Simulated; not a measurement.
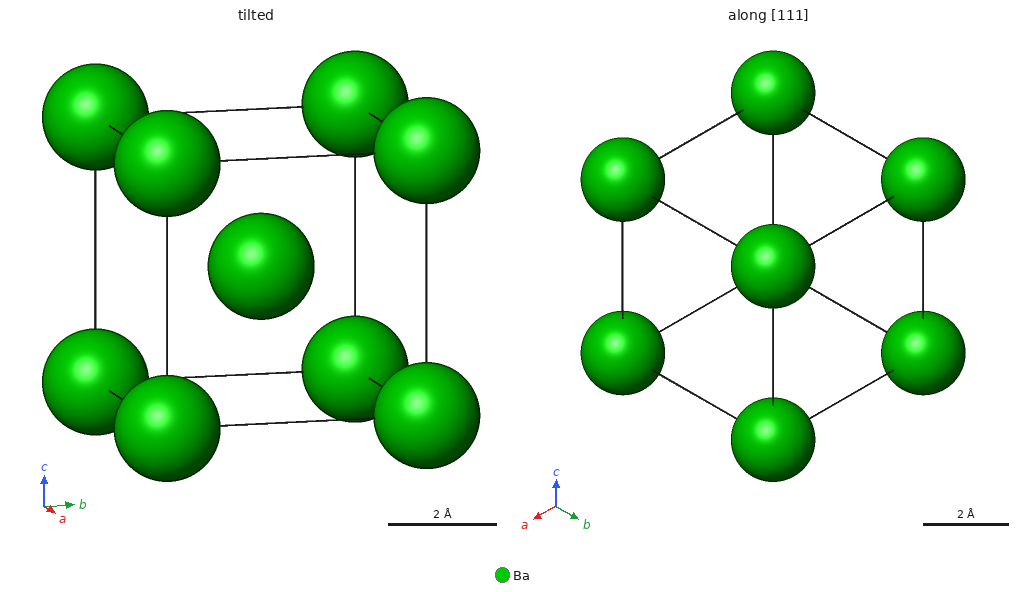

Structure drawing (spheres-only), viewed slightly off an axis and along [111]. Lines trace the edges of the conventional unit cell. Cell: a = 5.000 Å, b = 5.000 Å, c = 5.000 Å, α = 90.00°, β = 90.00°, γ = 90.00°.

- The element is barium.
- It belongs to space group Im-3m (No. 229) and has a body-centred cubic lattice.
- Its structure type: body-centred cubic (W type).
- The cell holds two atoms.
- Around each Ba lie eight Ba in a cubic arrangement at about 4.3 Å.

The initial geometry was a measured structure from the Crystallography Open Database. Earlier steps of the study may have refined or changed the cell and positions. It went into a calculation with the program.

Run time: the LDA single point behind this took 1.9 s (wall time) on one thread (processor not recorded). The program was a development build.
